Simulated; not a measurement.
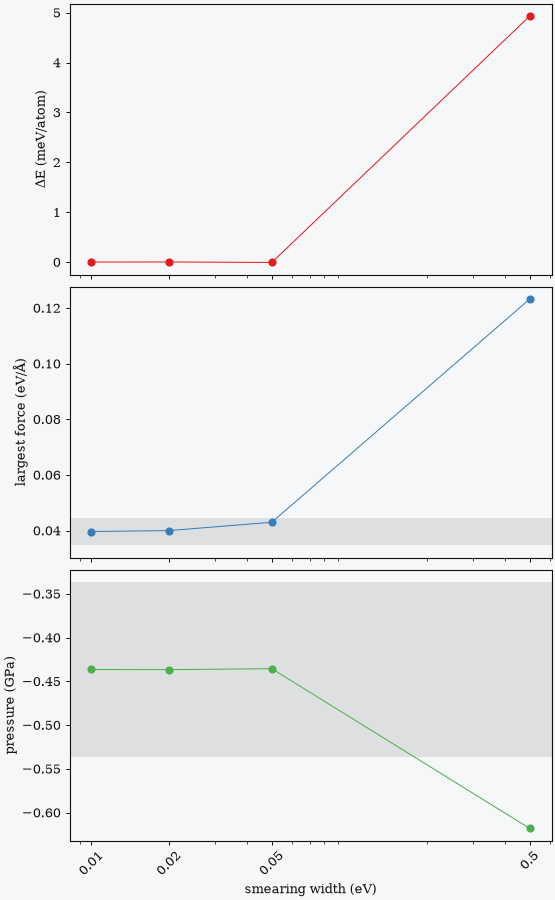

One cell, run at 4 values of the smearing width.
Al2Ru (I4/mmm, 3 atoms in the cell); DFT PBEsol, scalar-relativistic, plane waves, PAW; cutoff 420 eV, 18×18×18 k-mesh, cold smearing.
ΔE is the free energy less its value at the smallest setting, 0.01 eV.
Dashed lines or grey bands mark the tolerance: 0.005 eV/Å and 0.1 GPa.

> From which setting is the free energy converged to 1 meV/atom?

The free energy is within 1 meV/atom of the smallest setting's value from 0.05 eV down. It is off by +4.9 meV/atom at 0.5 eV.

> And the largest force, to 0.005 eV/Å?

The largest force is within 0.005 eV/Å of the smallest setting's value from 0.05 eV down. It is 0.123 eV/Å at 0.5 eV and 0.040 eV/Å at 0.01 eV.

> And the pressure, to 0.1 GPa?

The pressure is within 0.1 GPa of the smallest setting's value from 0.05 eV down. It is −0.62 GPa at 0.5 eV and −0.44 GPa at 0.01 eV.

Time and hardware: 4 timed runs behind this (PBEsol single point; inputs of 3 atoms) took 6.8 to 8.8 s of wall time each, on one thread of Intel Xeon 6975P-C (Granite Rapids). The hosts were shared with other jobs. The program was a development build.
